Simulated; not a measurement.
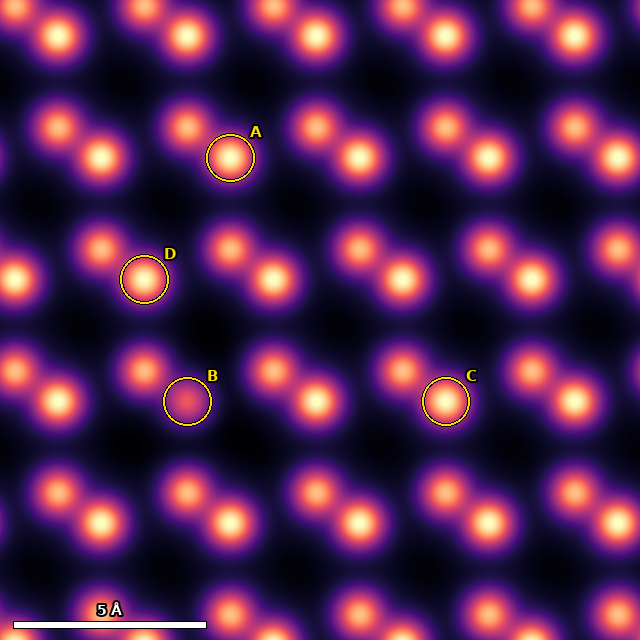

Z-contrast image of AlP (F-43m, No. 216) along [110]. Simulated incoherent Z contrast: every atom adds Z^1.7 spread by a probe of 0.88 Å full width; channelling and multiple scattering are left out. The probe carries 25 % of its weight in a tail 2.5 times as wide. The display is stretched by a gamma of 0.65; percentages refer to the linear signal.

The sample is 2 repeats (7.8 Å) thick. One point defect was put into the perfect crystal, without relaxing the atoms around it. Brightness is counted from the darkest point of the image. Host structure: the end point of a relaxation with the program, DFT, PAW plane waves, pbe.

Which ringed column holds the defect, and does it scatter more or less than its equals?

Answer. B; it scatters less. The column holds 2 atoms (P) through the sample, and one P atom is missing, so its peak drops to about 50 % of that of its equals.

The run behind this (2 atoms in its input) took 12 s on 2 threads of Arm Neoverse V1, with a peak memory of 0.3 GiB. The host was shared, so the time is rough. The program was a development build.
